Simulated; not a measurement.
**PtSe$_{2}$ (slab): density, localisation and related maps**

```cif
data_structure
_symmetry_space_group_name_H-M 'P 1'
_symmetry_Int_Tables_number 1
_cell_length_a 3.7070
_cell_length_b 3.7070
_cell_length_c 22.7982
_cell_angle_alpha 90.000
_cell_angle_beta 90.000
_cell_angle_gamma 120.000
_cell_volume 271.32
loop_
_atom_site_label
_atom_site_type_symbol
_atom_site_fract_x
_atom_site_fract_y
_atom_site_fract_z
_atom_site_occupancy
Se1 Se 0.66667 0.33333 0.19738 1
Pt1 Pt 0.00000 0.00000 0.25548 1
Se2 Se 0.33333 0.66667 0.31358 1
Se3 Se 0.50000 0.33333 0.47631 1
Pt2 Pt 0.83333 0.00000 0.53441 1
Se4 Se 0.16667 0.66667 0.59251 1
```

A point of a scan over the structure, not its minimum; PAW files of the earlier set (soft_1).

These are results of an electronic-structure code, DFT PBE+D3(BJ), scalar-relativistic, plane waves, PAW, not measurements.

In a PAW calculation such maps are meaningful between the atoms, not at the nuclei.

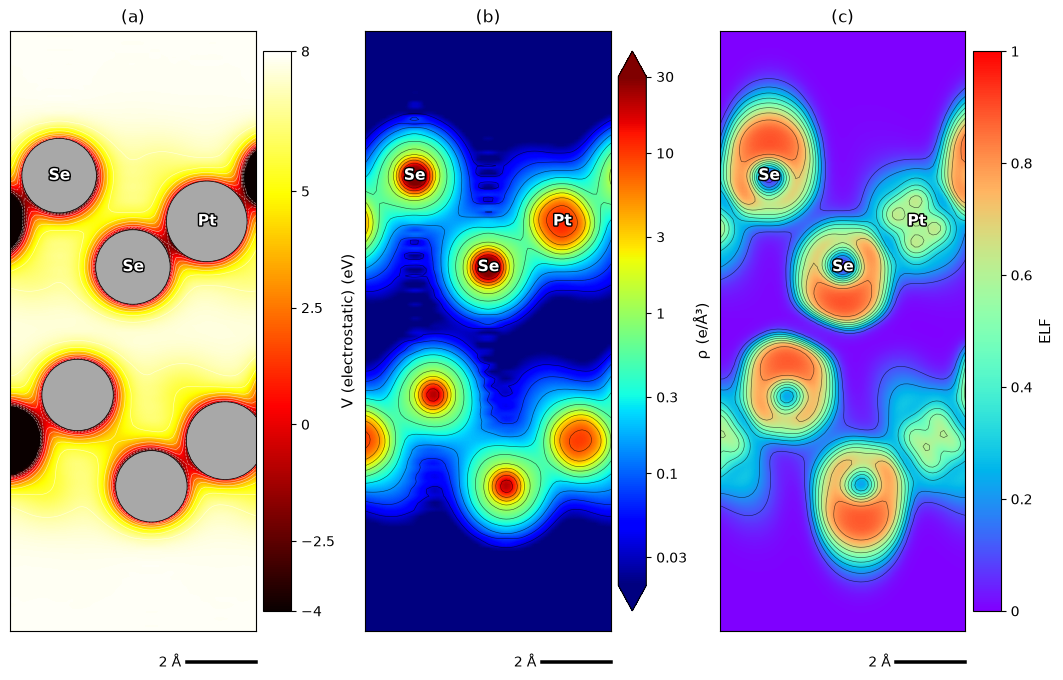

Figure 1. (a) electrostatic potential (local pseudopotential plus Hartree) felt by an electron; (b) valence pseudo-density; (c) ELF on the (110) plane of the calculation cell, a cut from vacuum to vacuum. Grey discs cover the atomic cores in the potential map.

> Describe what can be read from this map.

Atoms in the plane: Se and Pt. Atoms just off the plane (Se, 0.3 Å away and Pt, 0.3 Å away) can leave unmarked features too. Pt–Se (2.52 Å): the density is about 0.57 e/Å³ at the midpoint; the ELF is about 0.50 at the midpoint. The density dies away to nearly zero in the vacuum. The features right at Pt lie inside the PAW spheres, where the map follows smoothed inner orbitals and isn't to be read closely. Outside the cores the potential energy rises away from the atoms and is highest in the vacuum; its zero is arbitrary.

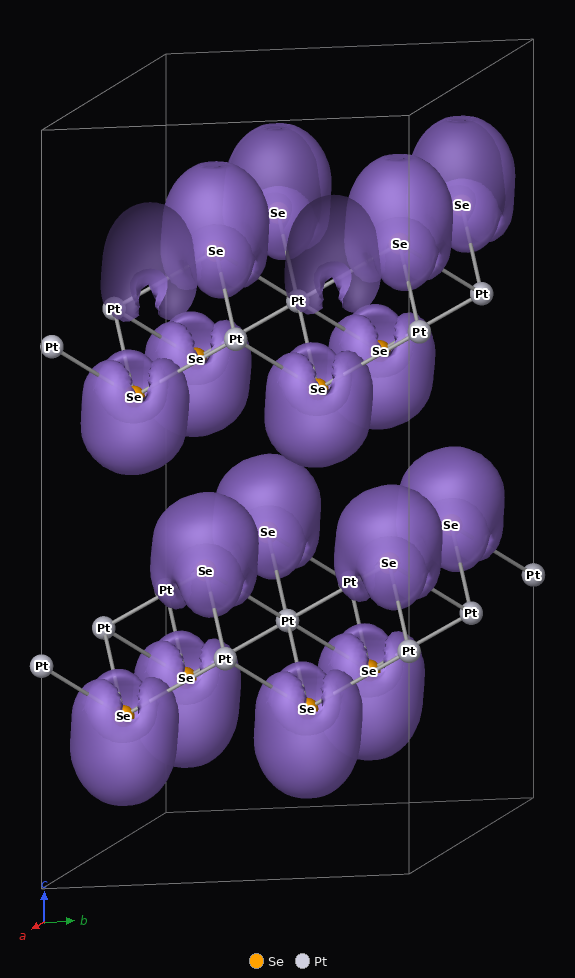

Figure 2. Isosurface of the electron localisation function at 0.7 (purple), seen slightly off an axis. Only the valence region is drawn (cores and ρ < 0.01 e/Å³ removed). Sticks mark near contacts.

> Describe the localisation domains.

At this value the surface marks out four regions wrapped around Se (the valence shell of each), counted in one cell of 6 atoms. Counts are for one cell; the picture repeats the cell along the surface.

> Does the calculation give a band gap?

It is gapped, with a Kohn–Sham gap of 1.1 eV on the k-point mesh, an upper bound to the gap of this method.

Timing: the PBE+D3(BJ) single point behind this (6 atoms in its input) took 44 s of wall time on 2 threads of Arm Neoverse V2, with a peak memory of 0.76 GiB. Launch command: `dft run input.yaml --threads 2 --pin off --max-ram 6144MiB --backend cpu --events-out ev --progress --plain --runs-dir out`. The host was shared, and the program was a development build.
